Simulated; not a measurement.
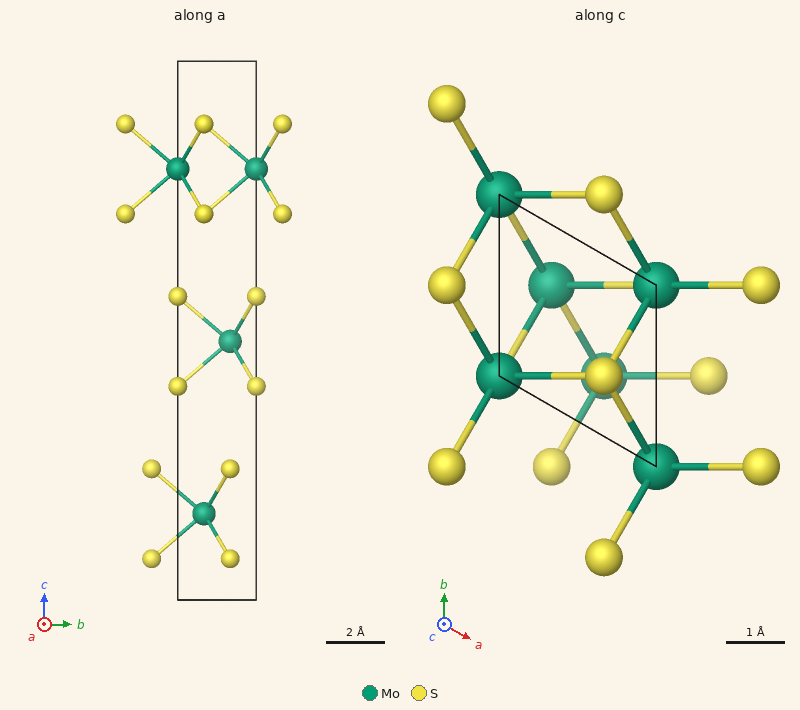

Crystal structure, ball-and-stick style, seen along the a axis and along the c axis. One conventional unit cell is framed, with atoms on its boundary repeated. Some atoms of the next cells are drawn as well.

MoS₂, space group P3m1 (No. 156), a = 3.15 Å, b = 3.15 Å, c = 18.74 Å, α = 90.00°, β = 90.00°, γ = 120.00°.

Theory: DFT PBE+D3(BJ), scalar-relativistic, plane waves, PAW. Numerical settings: plane waves up to 420 eV, k-points about 0.23 Å⁻¹ apart, Gaussian smearing of 0.05 eV, no spin polarisation.

**How large a gap does the method give, if there is one?**

A semiconductor at this level, with a gap of 0.92 eV on the k-mesh (the true edges may lie between mesh points, so the gap can be somewhat smaller).

**Give the pressure and its sign.**

The computed pressure is -0.2 GPa (stretched: it would shrink).

The initial geometry was a structure as deposited in the Crystallography Open Database. The crystal was then opened or pressed together across a cut. It was run through an electronic-structure code as a DFT input.

Timing: the PBE+D3(BJ) single point behind this (9 atoms in its input) needed 4.5 s (wall time) on 2 threads of Intel Xeon 6975P-C (Granite Rapids), with a peak memory of 0.54 GiB. The host was shared, and the program was a development build.
